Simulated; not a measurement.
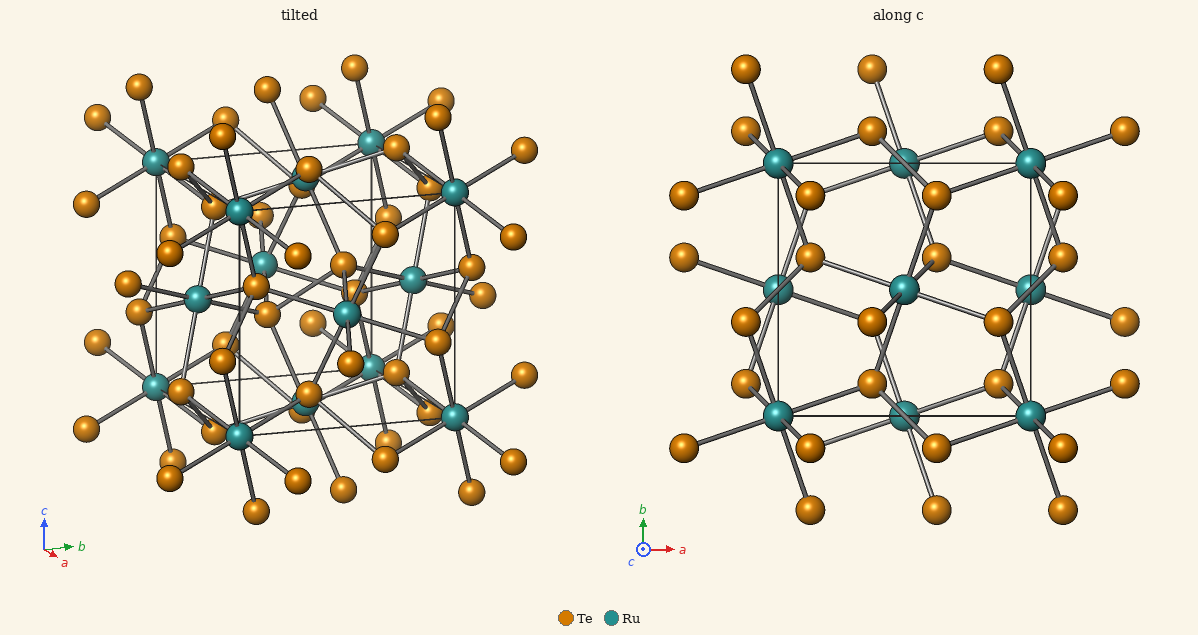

Ball-and-stick drawing of the structure, looking slightly off an axis and along the c axis. The wireframe shows the conventional unit cell. Some atoms of the next cells are drawn as well. Cell: a = 6.465 Å, b = 6.465 Å, c = 6.465 Å, α = 90.00°, β = 90.00°, γ = 90.00°.

Summary of the structure:

Formula: Te2Ru. The symmetry is that of Pa-3 (No. 205), on a primitive cubic lattice. The arrangement is known as pyrite. It has 12 atoms to the cell (8 Te, 4 Ru). The neighbours of Te are three Ru and one Te in a distorted tetrahedral arrangement (about 2.7 Å to Ru, 2.9 Å to Te). Each Ru has six Te in a distorted octahedral arrangement at about 2.7 Å. The bonds build a three-dimensional framework.

Its origin is a structure as deposited in the Crystallography Open Database. The geometry comes from a coarse first relaxation with the program, DFT PBE, scalar-relativistic, plane waves, PAW.

Time and hardware: the PBE cell relaxation behind this (12 atoms in its input) took 2.3 min of wall time on one thread of Arm Neoverse V2, with a peak memory of 0.66 GiB. The host was shared, so the time is rough. The program was a development build.
